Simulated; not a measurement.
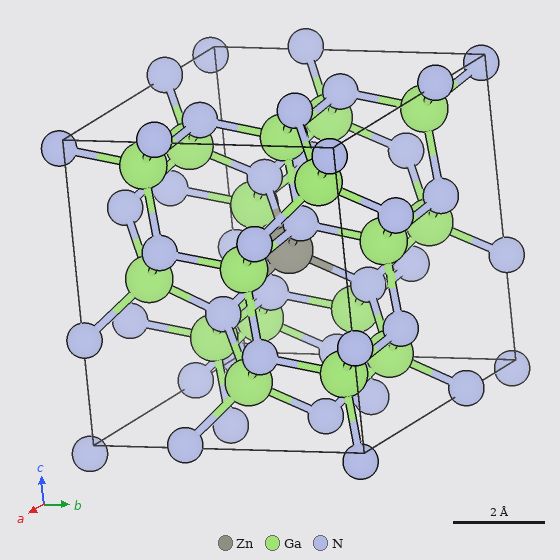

The crystal in a ball-and-stick representation, seen slightly off an axis. The supercell is outlined; an atom on or near a face, edge or corner is repeated at each equivalent position. The host is GaN, in a cell of 36 sites, and the cell carries a charge of -1.

**How does this supercell depart from the perfect host?**

Zinc on a gallium site (a substitutional impurity). It is bonded to four N in a tetrahedral arrangement at about 2.0 Å.

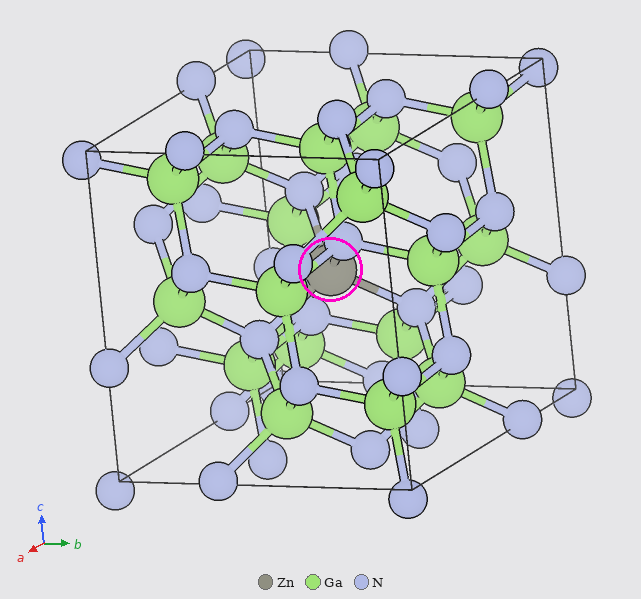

The same cell with a ring at the defect's site.

The atoms were relaxed in the host's cell with the program, DFT PBE, scalar-relativistic, plane waves, PAW.

The PBE relaxation behind this (36 atoms in its input) took 26 s (wall time) on 8 threads of Arm Neoverse V2, with a peak memory of 1.2 GiB. The machine was shared, and the program was a development build.
